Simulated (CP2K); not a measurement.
# A series of single points on TiAl

System: TiAl (P-6m2, 2 atoms in the cell).
Method: Kohn-Sham DFT of a periodic cell, PBE, GTH-PBE with UZH-TZVP basis, no spin polarisation (CP2K 2026.2).

The 6 runs differ only in the geometry, by an even scaling of the cell at fixed fractional positions. The structure derives from a Materials Project entry.

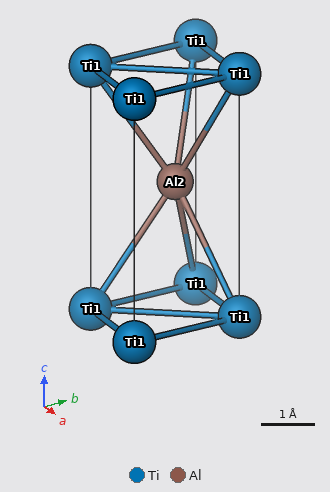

Figure 1. The structure of run 4 (ball-and-stick view of the cell of the calculation, seen slightly off an axis; atoms are numbered from 1 in the order of the input).

## Input of run 4
```
&GLOBAL
  PROJECT tial_eos
  RUN_TYPE ENERGY_FORCE
  PRINT_LEVEL LOW
&END GLOBAL
&FORCE_EVAL
  METHOD QS
  STRESS_TENSOR ANALYTICAL
  &DFT
    BASIS_SET_FILE_NAME BASIS_MOLOPT_UZH
    POTENTIAL_FILE_NAME POTENTIAL_UZH
    WFN_RESTART_FILE_NAME previous-RESTART.kp
    &MGRID
      CUTOFF 450
      REL_CUTOFF 60
      NGRIDS 4
    &END MGRID
    &QS
      METHOD GPW
      EPS_DEFAULT 1.0E-10
    &END QS
    &KPOINTS
      SCHEME MONKHORST-PACK 11 11 6
      GAMMA_CENTERED T
      SYMMETRY T
      SYMMETRY_BACKEND SPGLIB
    &END KPOINTS
    &SCF
      SCF_GUESS RESTART
      EPS_SCF 1.0E-6
      MAX_SCF 100
      ADDED_MOS 13
      CHOLESKY OFF
      EPS_EIGVAL 1.0E-7
      &DIAGONALIZATION ON
        ALGORITHM STANDARD
      &END DIAGONALIZATION
      &MIXING ON
        METHOD BROYDEN_MIXING
        ALPHA 0.4
        BETA 1.5
        NBUFFER 8
      &END MIXING
      &SMEAR ON
        METHOD FERMI_DIRAC
        ELECTRONIC_TEMPERATURE 580.23
      &END SMEAR
    &END SCF
    &XC
      &XC_FUNCTIONAL PBE
      &END XC_FUNCTIONAL
    &END XC
    &PRINT
      &KPOINTS ON
      &END KPOINTS
      &MULLIKEN ON
      &END MULLIKEN
      &MO ON
        ENERGIES T
        OCCUPATION_NUMBERS T
        &EACH
          QS_SCF 0
        &END EACH
        ADD_LAST NUMERIC
      &END MO
    &END PRINT
  &END DFT
  &SUBSYS
    &CELL
      A 2.8862512777 0.0000000000 0.0000000000
      B -1.4431256388 2.4995669282 0.0000000000
      C 0.0000000000 0.0000000000 4.7090645850
      PERIODIC XYZ
    &END CELL
    &COORD
      SCALED
      Ti  0.0000000000 0.0000000000 0.0000000000
      Al  0.3333333333 0.6666666667 0.5000000000
    &END COORD
    &KIND Ti
      BASIS_SET TZVP-MOLOPT-PBE-GTH-q12
      POTENTIAL GTH-PBE-q12
    &END KIND
    &KIND Al
      BASIS_SET TZVP-MOLOPT-PBE-GTH-q3
      POTENTIAL GTH-PBE-q3
    &END KIND
    &PRINT
      &ATOMIC_COORDINATES ON
      &END ATOMIC_COORDINATES
      &CELL ON
      &END CELL
    &END PRINT
  &END SUBSYS
  &PRINT
    &FORCES ON
    &END FORCES
    &STRESS_TENSOR ON
    &END STRESS_TENSOR
  &END PRINT
&END FORCE_EVAL
```

Command:
```bash
OMP_NUM_THREADS=1 cp2k.psmp -i tial_eos.inp -o tial_eos.out
```

Run 5 differs from it as follows:
```diff
-      A 2.8862512777 0.0000000000 0.0000000000
-      B -1.4431256388 2.4995669282 0.0000000000
-      C 0.0000000000 0.0000000000 4.7090645850
+      A 2.9049936943 0.0000000000 0.0000000000
+      B -1.4524968471 2.5157983370 0.0000000000
+      C 0.0000000000 0.0000000000 4.7396437833
```

## Results, with one run withheld

| run | volume per atom (Å³) | free energy per atom, from the lowest run given (meV) | pressure (GPa) |
| --- | --- | --- | --- |
| 1 | 15.654 | 22.17 | 7.66 |
| 2 | 15.987 | 8.97 | 4.96 |
| 3 | 16.320 | 1.24 | 2.52 |
| 4 | 16.986 | 0.00 | −1.73 |
| 5 | 17.320 | ? | ? |
| 6 | 17.653 | 14.70 | −5.23 |

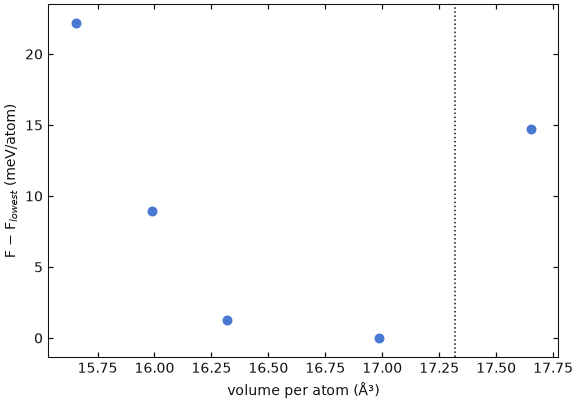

Figure 2. Free energy per atom of the runs given; the dotted line marks run 5.

Estimate the energy of run 5 from the others.

A cubic polynomial in V^(−2/3) (the Birch–Murnaghan form), fitted to the 5 runs given, misses them by under 0.01 meV per atom. With x = V^(−2/3) − 0.15433 Å⁻², it reads F = −0.81616 + 1299.8 x + 5.2679e+05 x² + 5.9477e+05 x³ (meV per atom). At run 5 it gives 5.57 meV per atom, and the run itself gives 5.53. The slope of the fit gives a pressure −dF/dV of −3.56 GPa there, and the run prints −3.56 GPa. The fit has its minimum at 16.694 Å³ per atom, where V d²F/dV² gives 105 GPa. Cell shape and fractional positions are held, so this is the stiffness under even scaling; the relaxed bulk modulus wasn't computed.

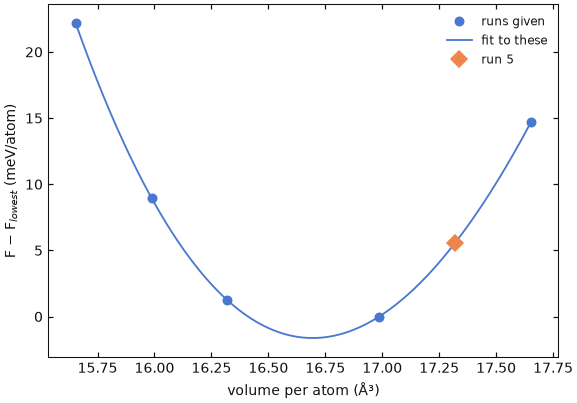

Figure 3. The fit and the withheld run.

## Some lines of the output (run 5)
```
[...]
 CELL| Volume [angstrom^3]:                                            34.639110
 CELL_REF| Volume [angstrom^3]:                                        34.639110
                        Smear method:                                FERMI_DIRAC
  Step     Update method      Time    Convergence         Total energy    Change
  Fermi energy:                                                 0.30445150696882
  Total energy:                                               -60.15607948112137
  Total energy (extrapolated to T->0):                        -60.15564193353180
 MO| E(Fermi):            0.304452 a.u.          8.284547 eV
```

Run times: 6 timed runs behind this (PBE single point; inputs of 2 atoms) needed 39 to 68 s of wall time each (median 44 s), on one thread of AMD EPYC 9R45 (Zen 5). The hosts were shared, so the times are rough.
